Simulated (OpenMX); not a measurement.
## Energy of TaC along an even scaling of the cell

System: TaC (Fm-3m, 2 atoms in the cell).
Method: Kohn-Sham DFT of a periodic cell, PBE, OpenMX 2013 PBE set, no spin polarisation (OpenMX 3.8.5).

The 7 runs differ only in the geometry, by an even scaling of the cell at fixed fractional positions. The structure derives from an entry of the Crystallography Open Database.

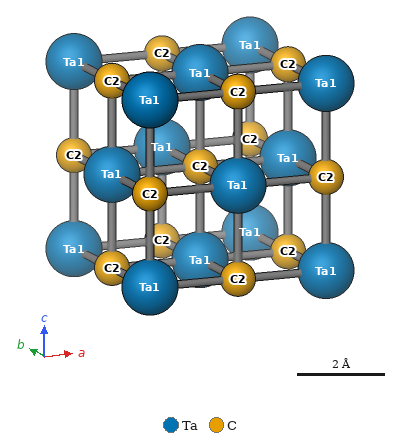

Figure 1. The structure of run 4 (ball-and-stick view of the cell 4 times as large as that of the calculation, set on its symmetry axes, seen slightly off an axis; atoms are numbered from 1 in the order of the input).

**Input of run 4**
```
System.CurrrentDirectory             ./
System.Name                          TaC
DATA.PATH                            ./DFT_DATA13
level.of.stdout                      1
level.of.fileout                     0
Species.Number                       2
<Definition.of.Atomic.Species
  Ta  Ta7.0-s3p2d2f1         Ta_PBE13
  C   C6.0-s2p2d1            C_PBE13
Definition.of.Atomic.Species>

Atoms.Number                         2
Atoms.SpeciesAndCoordinates.Unit     FRAC
<Atoms.SpeciesAndCoordinates
    1  Ta    0.0000000000    0.0000000000    0.0000000000   6.500  6.500
    2  C     0.5000000000    0.5000000000    0.5000000000   2.000  2.000
Atoms.SpeciesAndCoordinates>

Atoms.UnitVectors.Unit               Ang
<Atoms.UnitVectors
     0.0000000000    2.2230000000    2.2230000000
     2.2230000000    0.0000000000    2.2230000000
     2.2230000000    2.2230000000    0.0000000000
Atoms.UnitVectors>

scf.XcType                           GGA-PBE
scf.SpinPolarization                 off
scf.ElectronicTemperature            580.226
scf.energycutoff                     400.0
scf.maxIter                          100
scf.EigenvalueSolver                 band
scf.Kgrid                            11 11 11
scf.Mixing.Type                      rmm-diisk
scf.Init.Mixing.Weight               0.05
scf.Min.Mixing.Weight                0.001
scf.Max.Mixing.Weight                0.3
scf.Mixing.History                   25
scf.Mixing.StartPulay                8
scf.criterion                        1.0e-8
scf.stress.tensor                    on
MD.Type                              nomd
```

Command:
```bash
openmx TaC.dat -nt 1 > TaC.std
```

Run 2 has the same physical settings and fractional positions; its lattice vectors (Å) are:
```
   0.000000    2.192956    2.192956
   2.192956    0.000000    2.192956
   2.192956    2.192956    0.000000
```

**Results, with one run withheld**

| run | volume per atom (Å³) | free energy per atom, from the lowest run given (meV) |
| --- | --- | --- |
| 1 | 10.326 | 58.98 |
| 2 | 10.546 | ? |
| 3 | 10.766 | 8.64 |
| 4 | 10.985 | 0.00 |
| 5 | 11.205 | 0.42 |
| 6 | 11.425 | 9.20 |
| 7 | 11.645 | 25.85 |

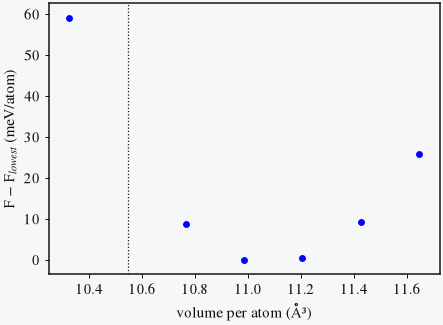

Figure 2. Free energy per atom of the runs given; the dotted line marks run 2.

What should run 2 give?

A cubic polynomial in V^(−2/3) (the Birch–Murnaghan form), fitted to the 6 runs given, misses them by at most 0.11 meV per atom. With x = V^(−2/3) − 0.20164 Å⁻², it reads F = −0.85517 + 577.28 x + 6.3166e+05 x² + 6.3561e+05 x³ (meV per atom). At run 2 it gives 28.03 meV per atom, and the run itself gives 27.97. The fit has its minimum at 11.082 Å³ per atom, where V d²F/dV² gives 328 GPa: the bulk modulus at this level, since symmetry fixes the shape and the positions.

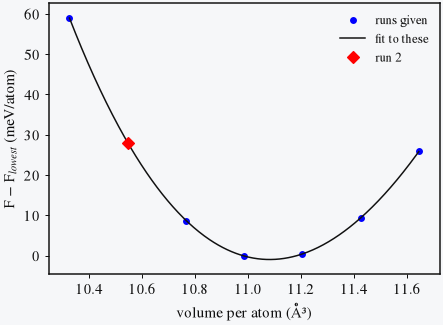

Figure 3. The fit and the withheld run.

**Some lines of the output (run 2)**
```
[...]
  Cell_Volume =    142.336448097854 (Bohr^3)
        Total energy (Hartree) at MD = 1
   kloop=0
   kloop=1
   kloop=665
```

Notes: Spin–orbit coupling is left out, which matters for Ta. With a small basis of atomic orbitals these values can differ much from converged plane-wave results.

Run times: 7 timed runs behind this (PBE single point; inputs of 2 atoms) took 2.3 to 2.7 min of wall time each (median 2.4 min), on one thread of Arm Neoverse V1. The hosts were shared, so the times are rough.
